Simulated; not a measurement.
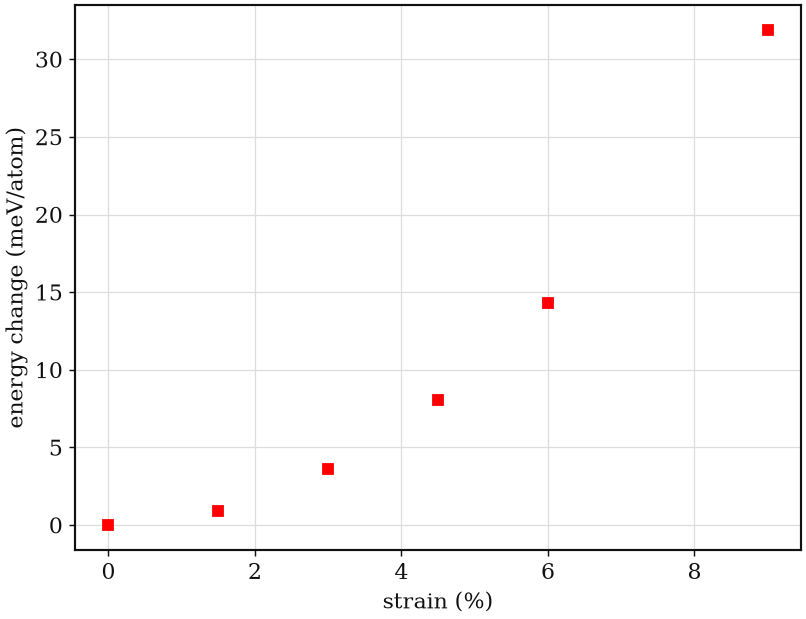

Plotted: energy change against strain for AlN, space group P6_3mc (No. 186).

Structure:
```
CELL_PARAMETERS angstrom
3.10670 0.00000 0.00000
-1.55335 2.69048 0.00000
0.00000 0.00000 4.97856
ATOMIC_POSITIONS crystal
Al 0.66667 0.33333 0.49920
Al 0.33333 0.66667 0.99920
N 0.66667 0.33333 0.88080
N 0.33333 0.66667 0.38080
```

Computed with an electronic-structure code: energy, stress and cell of a relaxed crystal along a series of strains, atoms and what the cell freedom names relaxed within the symmetry; stress is positive in compression; plane waves with PAW datasets, Γ-centred k mesh; energies extrapolated to zero smearing. Level: r2SCAN, no spin polarisation.

wave cutoff 500 eV; k mesh 9×9×6; occupations Gaussian; smearing width 0.02 eV; strain kind shear ca; cell freedom cell held, c moved along a by strain times its height.

From this curve and the settings, what does the calculation give for the band gap, c/a and stress xx at the same points?

The band gap stays open and runs from 4.880 eV at strain 0.0 % to 4.590 eV at 9.0 %. The c/a rises from 1.6025 at strain 0.0 % to 1.6090 at 9.0 %. The stress xx falls from 0.00 GPa at strain 0.0 % to −2.14 GPa at 9.0 %.

| strain (%) | band gap (eV) | c/a | stress xx (GPa) |
| --- | --- | --- | --- |
| 0.0 | 4.880 | 1.6025 | 0.00 |
| 1.5 | 4.867 | 1.6027 | −0.05 |
| 3.0 | 4.834 | 1.6032 | −0.23 |
| 4.5 | 4.785 | 1.6041 | −0.54 |
| 6.0 | 4.727 | 1.6054 | −0.96 |
| 9.0 | 4.590 | 1.6090 | −2.14 |

Limits of the calculation: odd k mesh can miss points on the zone edge.

Wall-clock times with 4 atoms in the input: r2SCAN single point, 6.9 s; r2SCAN relaxation (5 runs), 68 to 74 s each. They ran on one thread of Arm Neoverse V1. Launch command: `dft run input.yaml --threads 1 --pin off --max-ram 2560MiB --backend cpu --events-out ev --progress --plain --runs-dir out`. The times give a sense of scale, and aren't a controlled comparison. The hosts were shared, and the program was a development build.
